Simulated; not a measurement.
System: CeThO4, space group P4/mmm, 6 atoms in the cell, CeThO4 type.

```yaml
crystal:
  lattice:
    - [3.92082, 0.00000, 0.00000]
    - [0.00000, 3.92082, 0.00000]
    - [0.00000, 0.00000, 5.54157]
  atoms:
    - { symbol: Ce, position: [0.50000, 0.50000, 0.50000] }
    - { symbol: O, position: [0.00000, 0.50000, 0.74629] }
    - { symbol: O, position: [0.50000, 0.00000, 0.25371] }
    - { symbol: O, position: [0.00000, 0.50000, 0.25371] }
    - { symbol: O, position: [0.50000, 0.00000, 0.74629] }
    - { symbol: Th, position: [0.00000, 0.00000, 0.00000] }
```

Method: DFT LC-wPBE, scalar-relativistic, plane waves, PAW, no spin polarisation, 4×4×2 k mesh, 420 eV cutoff, Gaussian smearing of 0.05 eV.

How will the Ce f shell be filled?

Counting eigenvalues over 0.6 as filled, Ce (atom A) has 0 filled f states (f⁰); the eigenvalues sum to 0.7; Th (atom B) has 0 filled f states (f⁰); the eigenvalues sum to 0.6. The small eigenvalues come from mixing with neighbours' orbitals.

The cell is at −6 GPa in this functional. Spin-orbit coupling is left out, which matters for Th.

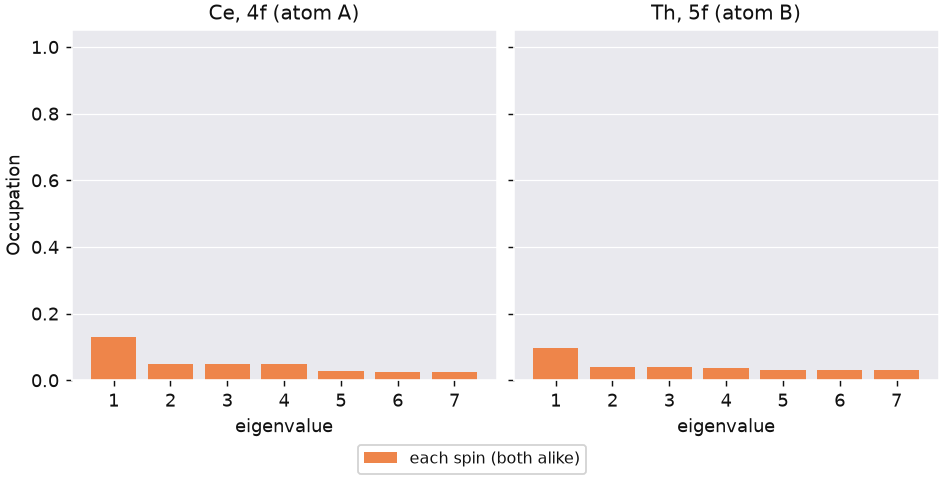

Eigenvalues of the local occupation matrix of the f shell, one panel for each unlike atom (Löwdin-orthogonalised atomic projectors).

The LC-wPBE single point behind this (6 atoms in its input) took 18 s (wall time) on 8 threads of Arm Neoverse V2, with a peak memory of 1.4 GiB. Launch command: `dft run input.yaml --threads 8 --pin off --max-ram 12288MiB --backend cpu --events-out ev --progress --plain --runs-dir out`. The host was shared with other jobs. The program was a development build.
